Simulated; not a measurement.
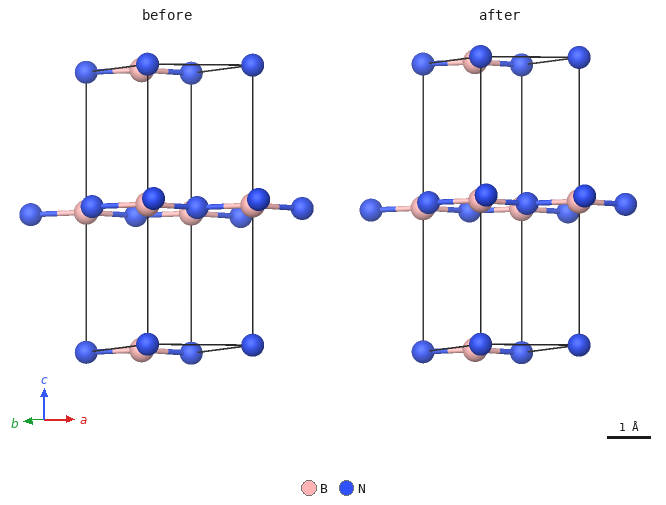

Left: a symmetric starting cell of BN. Right: the same structure after one change, at the same scale. A ball-and-stick model of the cell of the calculation, seen from a free direction.

The calculation used an electronic-structure code, DFT PBEsol, scalar-relativistic, plane waves, PAW. Set-up: plane-wave cutoff 420 eV; k-point mesh 12 × 12 × 4; occupations gaussian; smearing width 0.02 eV; no spin polarisation.

Q: What was changed?

A: The cell is strained by +2.8 % along c and −6.2 % across it (volume −9.7 %), the atoms keeping their fractional coordinates. No relaxation follows. The starting cell wasn't computed here and needn't be at equilibrium, so the pressure needn't be due to the change alone.

Q: What does the change do?

A: Near-neighbour distances before and after: B–N 1.449 → 1.359 Å. The space group stays P-6m2 (No. 187). The pressure is 56.7 GPa (not all of it need come from the change, since the unchanged cell can be under pressure at this level too). The principal stresses (compression positive) are 0.2 GPa along c and 85.0 GPa across it. All forces vanish by symmetry.

Timing: the PBEsol single point behind this (4 atoms in its input) needed 7 s (wall time) on one thread (processor not recorded). Launch command: `dft run input.yaml --threads 1 --pin off --max-ram 1331MiB --backend cpu --events-out ev --progress --plain --runs-dir out`. The program was a development build.
